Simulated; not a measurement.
Phonon calculation, with input and output: ScAs (part 1 of 2)

ScAs (2 atoms in the cell), computed with DFT, PBEsol, plane waves, PAW, spin-polarised.

The structure derives from an entry of the Crystallography Open Database.

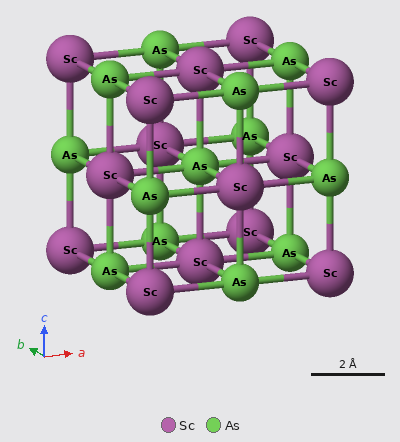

The structure (ball-and-stick view of the cell 4 times as large as that of the calculation, set on its symmetry axes, seen slightly off an axis). Near neighbours in the crystal (not all of them lie inside the picture): Sc has 6 As at 2.72 Å; As has 6 Sc at 2.72 Å.

Input
```yaml
crystal:
  lattice:
    - [0.0, 2.71853195311, 2.71853195311]
    - [2.71853195311, 0.0, 2.71853195311]
    - [2.71853195311, 2.71853195311, 0.0]
  atoms:
    - { symbol: Sc, position: [0.0, 0.0, 0.0], spin: 0.2 }
    - { symbol: As, position: [0.5, 0.5, 0.5], spin: 0.2 }
kpoints:
  mp_grid: { grid: [10, 10, 10] }
scf:
  occupations: { method: fermi_dirac, width: 0.1 }
hamiltonian:
  xc: pbesol
  pseudopotentials: { kind: paw }
phonons:
  qmesh: [2, 2, 2]
  qpath:
    path:
      - [0.0, 0.0, 0.0]
      - [0.5, 0.0, 0.5]
      - [0.625, 0.25, 0.625]
      - [0.375, 0.375, 0.75]
      - [0.0, 0.0, 0.0]
      - [0.5, 0.5, 0.5]
      - [0.5, 0.25, 0.75]
      - [0.5, 0.0, 0.5]
    npoints: 6
  temperatures: { t_min: 0, t_max: 1000, t_step: 100 }
basis:
  ecutwfc: "400 eV"
magnetization:
  spin_polarized: true
```

Command:
```bash
dft run input.yaml --threads 1 --pin off --max-ram 3072MiB --backend cpu --events-out ev --progress --plain --runs-dir out
```

What the program printed
```
Warning: basis.ecutwfc = 400 eV is below the records' recommended 420 eV, and the density's cutoff is lower with it unless basis.ecutrho_ratio is high enough to keep the records' density cutoff: compare with a run at a higher cutoff
Engine: dft, x86_64-unknown-linux-gnu
Pseudopotentials: kind: paw
Pseudopotential: Sc, paw, valence charge 11, recommended cutoff 420 eV (normal), Sc.paw
Pseudopotential: As, paw, valence charge 15, recommended cutoff 420 eV (normal), As.paw
Functional definition: PBEsol
  exchange = pbesol_x
  correlation = pbesol_c
Crystal: 4 atoms, lattice volume = 80.364 Å³
Basis set: ecut = 400 eV, 1465 PW (Γ), FFT grids on a1, a2, −a1+a2+a3, exchange–correlation on 54×54×72 points (8 copies of the dense FFT grid, shifted against one another)
Bands: 33, of which v1, the nominal top of the filled ones, is band 26 counted from 1 (25 counted from 0)
Symmetry: 32 space group operations
k-points: 63 of 500
Non-local potential: Sc, projectors of the file, l = 0: 3, l = 1: 2, l = 2: 3, l = 3: 1
Non-local potential: As, projectors of the file, l = 0: 2, l = 1: 2, l = 2: 3, l = 3: 1
PAW form: soft (Blöchl's): semilocal exchange-correlation on the pseudo side does not see the compensation charge
PAW frozen core: Sc, regenerated for the run's functional, and the local potential with it (the file was generated under x = pbe(κ = 0.804, μ = 0.2195149727645171), c = pbe(β = 0.06672455060314922))
PAW frozen core: As, regenerated for the run's functional, and the local potential with it (the file was generated under x = pbe(κ = 0.804, μ = 0.2195149727645171), c = pbe(β = 0.06672455060314922))
PAW one-centre angular grid: Sc, 590 points (default); XC on 64 Gauss nodes
PAW one-centre angular grid: As, 590 points (default); XC on 64 Gauss nodes
Initial density: handed on by an earlier stage of this run
Starting moments: Σ|m| = 0.8 μB on 4 of 4 sites; this step starts from the density that it was given
Initial wavefunctions: those handed on with the density
Functional: x = pbesol(κ = 0.804, μ = 0.12345679012345678), c = pbesol(β = 0.046)
SCF iter   1: F=—  HF=-13854.471477 eV  |F-HF|=—  |Δ(HF+E_count)|=         —  Δρ=1.48e-8 (↑1.48e-8 ↓1.44e-8)  dr2=1.12e-12  dr2_m=3.54e-17  M=0.000 μB ∫|m|=0.000 μB  β_m=0.30  ethr=1.20e-12  ⟨swp⟩=5.7  Hψ=14176  notcnv=0
preconditioner: auto → Kerker (q_TF=auto, 2.537 Å⁻¹)  [metal: Δε(μ)=0.213 eV  Ē_g=6.757 eV  σ=0.100 eV  W_gap=0.47  n_scr=20 (ndim 8)  ℏωp=16.6 eV  f_vac=0.000  D(μ)=0.60/eV (n_scr^D=2)]
spin=Collinear: Kerker preconditioning applied to the charge; magnetization (m = ρ↑ − ρ↓) channel mixes plain (no charge-response kernel on spin).
SCF iter   2: F=-13854.471477 eV  HF=-13854.471477 eV  |F-HF|=0.00e0  |Δ(HF+E_count)|=    0.00e0  Δρ=8.96e-9 (↑8.96e-9 ↓8.72e-9)  dr2=3.83e-13  dr2_m=1.96e-17  M=0.000 μB ∫|m|=0.000 μB  ethr=1.00e-12  ⟨swp⟩=2.0  Hψ=7773  notcnv=0
WARN: the starting moments were not kept: the SCF closed with an absolute magnetisation of 4.2e-9 μB, where they sum to 0.8 μB in size (4 sites). That is at most 0.1 of that sum. Measured as dr2_m measures the in/out step, that magnetisation stands 1.1e-18 eV from none, at or under the dr2_threshold of 6.3e-11 eV: it is no larger than a step whose dr2_m would equal this threshold. The system may hold no moment; this SCF shows only that its start led to no more than that. This SCF took its magnetisation from the state that an earlier stage of the run handed on, and the starting moments (crystal.atoms[].spin, magnetization.per_species, magnetization.initial_magnetization, or on a non-collinear deck that types none of these the spinor_matrix: blocks that start its atoms; where the total moment is fixed, keep their sum and leave initial_magnetization as it is) reach it only through that state. Under a hybrid functional, moments that its semilocal warm-up loses can be held through it (magnetization.spin_locking: {lock_spins: true, release_at_the_exchange_loop: true}, refused in a deck that types no crystal.atoms[].spin or magnetization.per_species, and beside md: or magnetic_configurations:, beside output.atomic_orbital_hamiltonian at one k-point under exchange of full range, and beside output.current_voltage). To try another start, change the starting moments or, where the run itself opened from a saved state (the deck's checkpoint.read, a session's seed or a resume), run it without that state.
SCF 1 converged in 2 iterations: F = -13854.471477 eV  dr2 = 3.83e-13
  greatest PAW one-centre occupation: 0.999 electrons in one spin orbital (limit 2), on the As atom at site 3 (counted from 0), in its partial waves of l = 2
Crystal: 2 atoms, lattice volume = 40.182 Å³
Basis set: ecut = 400 eV, 725 PW (Γ), exchange–correlation on 54×54×54 points (8 copies of the dense FFT grid, shifted against one another)
Bands: 18, of which v1, the nominal top of the filled ones, is band 13 counted from 1 (12 counted from 0)
Symmetry: 48 space group operations
k-points: 47 of 1000
Initial density: read from a saved state, or passed on in memory by an earlier SCF of this step, an earlier step, the calling program or the single point that the run made first
Starting moments: Σ|m| = 0.4 μB on 2 of 2 sites; this step starts from the density that it was given
Initial wavefunctions: pseudopotential atomic-orbital guess
iter 1 solved again at ethr=3.05e-8 eV; its pass at ethr=3.10e-3 eV (dr2=7.92e-6 eV) is discarded
SCF iter   1: F=—  HF=-6927.235739 eV  |F-HF|=—  |Δ(HF+E_count)|=         —  Δρ=4.86e-8 (↑4.84e-8 ↓4.86e-8)  dr2=2.08e-12  dr2_m=2.08e-17  M=0.000 μB ∫|m|=0.000 μB  β_m=0.30  ethr=3.05e-8  ⟨swp⟩=3.0  Hψ=11536  notcnv=0
eigensolver tolerance schedule: the retry pair's looser diagonalisation over-reported the residual by 3813126.49 of it (diagonalisation noise at an unbounded share of the residual, at the tolerance the schedule requests for it); recorded, not acted on — ethr = c·dr2/N_el stays at c = 1.0e-1
preconditioner: auto → Kerker (q_TF=auto, 2.537 Å⁻¹)  [metal: Δε(μ)=0.213 eV  Ē_g=7.290 eV  σ=0.100 eV  W_gap=0.47  n_scr=14 (ndim 8)  ℏωp=16.6 eV  f_vac=0.000  D(μ)=0.30/eV (n_scr^D=0)]
spin=Collinear: Kerker preconditioning applied to the charge; magnetization (m = ρ↑ − ρ↓) channel mixes plain (no charge-response kernel on spin).
SCF iter   2: F=-6927.235739 eV  HF=-6927.235739 eV  |F-HF|=9.09e-12  |Δ(HF+E_count)|=   1.14e-9  Δρ=2.16e-8 (↑2.16e-8 ↓2.16e-8)  dr2=5.72e-13  dr2_m=5.52e-18  M=0.000 μB ∫|m|=0.000 μB  ethr=1.00e-12  ⟨swp⟩=3.9  Hψ=5295  notcnv=0
the starting moments were not kept: the SCF closed with an absolute magnetisation of 2.8e-9 μB, where they sum to 0.4 μB in size (2 sites). That is at most 0.1 of that sum. Measured as dr2_m measures the in/out step, that magnetisation stands 1.2e-18 eV from none, at or under the dr2_threshold of 1.0e-7 eV: it is no larger than a step whose dr2_m would equal this threshold.
SCF 2 converged in 2 iterations: F = -6927.235739 eV  dr2 = 5.72e-13
  greatest PAW one-centre occupation: 0.999 electrons in one spin orbital (limit 2), on the As atom at site 1 (counted from 0), in its partial waves of l = 2
phonons: the bands overlap, so this run is a metal and interpolates without the dipole-dipole term. If the crystal is really an insulator or semiconductor, its LO-TO splitting is missing
Symmetry: 2 space group operations
k-points: 141 of 500 (time reversal used)
iter 1 solved again at ethr=3.85e-8 eV; its pass at ethr=3.10e-3 eV (dr2=2.00e-5 eV) is discarded
SCF iter   1: F=—  HF=-13854.471463 eV  |F-HF|=—  |Δ(HF+E_count)|=         —  Δρ=6.75e-5 (↑6.75e-5 ↓6.75e-5)  dr2=2.49e-5  dr2_m=6.16e-16  M=-0.000 μB ∫|m|=0.000 μB  β_m=0.30  ethr=3.85e-8  ⟨swp⟩=2.0  Hψ=38712  notcnv=0
preconditioner: auto → Kerker (q_TF=auto, 2.537 Å⁻¹)  [metal: Δε(μ)=0.212 eV  Ē_g=6.757 eV  σ=0.100 eV  W_gap=0.47  n_scr=20 (ndim 8)  ℏωp=16.6 eV  f_vac=0.000  D(μ)=0.60/eV (n_scr^D=2)]
spin=Collinear: Kerker preconditioning applied to the charge; magnetization (m = ρ↑ − ρ↓) channel mixes plain (no charge-response kernel on spin).
SCF iter   2: F=—  HF=-13854.471460 eV  |F-HF|=—  |Δ(HF+E_count)|=   2.83e-6  Δρ=5.05e-5 (↑5.05e-5 ↓5.05e-5)  dr2=1.55e-5  dr2_m=7.38e-16  M=-0.000 μB ∫|m|=0.000 μB  β_m=0.65  ethr=3.85e-8  ⟨swp⟩=1.0  Hψ=9308  notcnv=0
SCF iter   3: F=—  HF=-13854.471457 eV  |F-HF|=—  |Δ(HF+E_count)|=   3.49e-6  Δρ=7.39e-6 (↑7.39e-6 ↓7.39e-6)  dr2=4.02e-7  dr2_m=6.13e-15  M=-0.000 μB ∫|m|=0.000 μB  β_m=0.82  ethr=2.97e-8  ⟨swp⟩=2.0  Hψ=11478  notcnv=0
SCF iter   4: F=—  HF=-13854.471457 eV  |F-HF|=—  |Δ(HF+E_count)|=   6.08e-7  Δρ=2.63e-6 (↑2.63e-6 ↓2.63e-6)  dr2=2.74e-8  dr2_m=2.85e-15  M=-0.000 μB ∫|m|=0.000 μB  β_m=0.91  ethr=7.73e-10  ⟨swp⟩=2.0  Hψ=11077  notcnv=0
SCF iter   5: F=—  HF=-13854.471457 eV  |F-HF|=—  |Δ(HF+E_count)|=   4.35e-9  Δρ=6.72e-7 (↑6.72e-7 ↓6.72e-7)  dr2=2.65e-9  dr2_m=3.01e-16  M=0.000 μB ∫|m|=0.000 μB  β_m=0.96  ethr=5.27e-11  ⟨swp⟩=2.0  Hψ=11343  notcnv=0
SCF iter   6: F=—  HF=-13854.471457 eV  |F-HF|=—  |Δ(HF+E_count)|=  1.53e-10  Δρ=1.93e-7 (↑1.93e-7 ↓1.93e-7)  dr2=1.67e-10  dr2_m=6.62e-18  M=-0.000 μB ∫|m|=0.000 μB  β_m=0.96  ethr=5.09e-12  ⟨swp⟩=2.0  Hψ=11190  notcnv=0
SCF iter   7: F=—  HF=-13854.471457 eV  |F-HF|=—  |Δ(HF+E_count)|=  1.31e-10  Δρ=7.39e-8 (↑7.39e-8 ↓7.39e-8)  dr2=2.51e-11  dr2_m=1.80e-18  M=-0.000 μB ∫|m|=0.000 μB  β_m=0.89  ethr=1.00e-12  ⟨swp⟩=2.4  Hψ=15937  notcnv=0
SCF iter   8: F=-13854.471457 eV  HF=-13854.471457 eV  |F-HF|=7.28e-12  |Δ(HF+E_count)|=  7.28e-12  Δρ=3.53e-8 (↑3.53e-8 ↓3.53e-8)  dr2=5.30e-12  dr2_m=3.07e-19  M=0.000 μB ∫|m|=0.000 μB  ethr=1.00e-12  ⟨swp⟩=4.1  Hψ=32076  notcnv=0
the starting moments were not kept: the SCF closed with an absolute magnetisation of 4.9e-10 μB, where they sum to 0.8 μB in size (4 sites). That is at most 0.1 of that sum. Measured as dr2_m measures the in/out step, that magnetisation stands 1.3e-20 eV from none, at or under the dr2_threshold of 6.3e-12 eV: it is no larger than a step whose dr2_m would equal this threshold.
SCF 3 converged in 8 iterations: F = -13854.471457 eV  dr2 = 5.30e-12
iter 1 solved again at ethr=1.38e-8 eV; its pass at ethr=3.10e-3 eV (dr2=7.17e-6 eV) is discarded
SCF iter   1: F=—  HF=-13854.471456 eV  |F-HF|=—  |Δ(HF+E_count)|=         —  Δρ=5.52e-5 (↑5.52e-5 ↓5.52e-5)  dr2=6.17e-6  dr2_m=6.11e-16  M=-0.000 μB ∫|m|=0.000 μB  β_m=0.30  ethr=1.38e-8  ⟨swp⟩=2.0  Hψ=41269  notcnv=0
spin=Collinear: Kerker preconditioning applied to the charge; magnetization (m = ρ↑ − ρ↓) channel mixes plain (no charge-response kernel on spin).
SCF iter   2: F=—  HF=-13854.471456 eV  |F-HF|=—  |Δ(HF+E_count)|=   1.71e-8  Δρ=4.18e-5 (↑4.18e-5 ↓4.18e-5)  dr2=3.94e-6  dr2_m=9.29e-16  M=0.000 μB ∫|m|=0.000 μB  β_m=0.65  ethr=1.19e-8  ⟨swp⟩=1.0  Hψ=9306  notcnv=0
SCF iter   3: F=—  HF=-13854.471456 eV  |F-HF|=—  |Δ(HF+E_count)|=   2.78e-7  Δρ=5.35e-6 (↑5.35e-6 ↓5.35e-6)  dr2=1.73e-7  dr2_m=7.26e-15  M=0.000 μB ∫|m|=0.000 μB  β_m=0.82  ethr=7.58e-9  ⟨swp⟩=2.2  Hψ=13212  notcnv=0
SCF iter   4: F=—  HF=-13854.471456 eV  |F-HF|=—  |Δ(HF+E_count)|=   4.14e-8  Δρ=9.94e-7 (↑9.94e-7 ↓9.94e-7)  dr2=6.06e-9  dr2_m=2.63e-15  M=-0.000 μB ∫|m|=0.000 μB  β_m=0.91  ethr=3.33e-10  ⟨swp⟩=2.0  Hψ=11536  notcnv=0
SCF iter   5: F=—  HF=-13854.471456 eV  |F-HF|=—  |Δ(HF+E_count)|=  1.31e-10  Δρ=3.49e-7 (↑3.49e-7 ↓3.49e-7)  dr2=5.83e-10  dr2_m=4.92e-16  M=-0.000 μB ∫|m|=0.000 μB  β_m=0.96  ethr=1.17e-11  ⟨swp⟩=2.5  Hψ=15214  notcnv=0
SCF iter   6: F=—  HF=-13854.471456 eV  |F-HF|=—  |Δ(HF+E_count)|=  7.55e-10  Δρ=1.08e-7 (↑1.08e-7 ↓1.08e-7)  dr2=8.28e-11  dr2_m=3.99e-18  M=0.000 μB ∫|m|=0.000 μB  β_m=0.86  ethr=1.12e-12  ⟨swp⟩=2.0  Hψ=16066  notcnv=0
SCF iter   7: F=—  HF=-13854.471456 eV  |F-HF|=—  |Δ(HF+E_count)|=  3.82e-11  Δρ=5.20e-8 (↑5.20e-8 ↓5.20e-8)  dr2=1.89e-11  dr2_m=4.02e-18  M=0.000 μB ∫|m|=0.000 μB  β_m=0.83  ethr=1.00e-12  ⟨swp⟩=2.0  Hψ=12084  notcnv=0
SCF iter   8: F=-13854.471456 eV  HF=-13854.471456 eV  |F-HF|=7.28e-12  |Δ(HF+E_count)|=  5.46e-12  Δρ=2.07e-8 (↑2.07e-8 ↓2.07e-8)  dr2=2.30e-12  dr2_m=2.85e-19  M=-0.000 μB ∫|m|=0.000 μB  ethr=1.00e-12  ⟨swp⟩=4.1  Hψ=32030  notcnv=0
the starting moments were not kept: the SCF closed with an absolute magnetisation of 5.4e-10 μB, where they sum to 0.8 μB in size (4 sites). That is at most 0.1 of that sum. Measured as dr2_m measures the in/out step, that magnetisation stands 1.5e-20 eV from none, at or under the dr2_threshold of 6.3e-12 eV: it is no larger than a step whose dr2_m would equal this threshold.
SCF 4 converged in 8 iterations: F = -13854.471456 eV  dr2 = 2.30e-12
Basis set: ecut = 400 eV, 1443 PW (Γ), FFT grids on a1, a2, −a2+a3, exchange–correlation on 54×54×90 points (8 copies of the dense FFT grid, shifted against one another)
Bands: 32, of which v1, the nominal top of the filled ones, is band 26 counted from 1 (25 counted from 0)
Symmetry: 24 space group operations
k-points: 58 of 500
SCF iter   1: F=—  HF=-13854.471477 eV  |F-HF|=—  |Δ(HF+E_count)|=         —  Δρ=2.38e-8 (↑2.38e-8 ↓2.35e-8)  dr2=3.10e-12  dr2_m=4.45e-17  M=-0.000 μB ∫|m|=0.000 μB  β_m=0.30  ethr=1.20e-12  ⟨swp⟩=5.3  Hψ=12846  notcnv=0
preconditioner: auto → Kerker (q_TF=auto, 2.537 Å⁻¹)  [metal: Δε(μ)=0.213 eV  Ē_g=6.580 eV  σ=0.100 eV  W_gap=0.47  n_scr=28 (ndim 8)  ℏωp=16.6 eV  f_vac=0.000  D(μ)=0.60/eV (n_scr^D=2)]
spin=Collinear: Kerker preconditioning applied to the charge; magnetization (m = ρ↑ − ρ↓) channel mixes plain (no charge-response kernel on spin).
SCF iter   2: F=-13854.471477 eV  HF=-13854.471477 eV  |F-HF|=1.82e-12  |Δ(HF+E_count)|=  3.64e-12  Δρ=1.33e-8 (↑1.33e-8 ↓1.31e-8)  dr2=1.02e-12  dr2_m=2.55e-17  M=-0.000 μB ∫|m|=0.000 μB  ethr=1.00e-12  ⟨swp⟩=2.2  Hψ=7217  notcnv=0
the starting moments were not kept: the SCF closed with an absolute magnetisation of 4.0e-9 μB, where they sum to 0.8 μB in size (4 sites). That is at most 0.1 of that sum. Measured as dr2_m measures the in/out step, that magnetisation stands 1.6e-18 eV from none, at or under the dr2_threshold of 6.3e-11 eV: it is no larger than a step whose dr2_m would equal this threshold.
SCF 5 converged in 2 iterations: F = -13854.471477 eV  dr2 = 1.02e-12
iter 1 solved again at ethr=2.09e-8 eV; its pass at ethr=3.10e-3 eV (dr2=1.09e-5 eV) is discarded
```

The run behind this took 4.3 min of wall time on one thread of Intel Xeon Platinum 8488C (Sapphire Rapids), with a peak memory of 0.88 GiB. The host was shared, and the program was a development build.
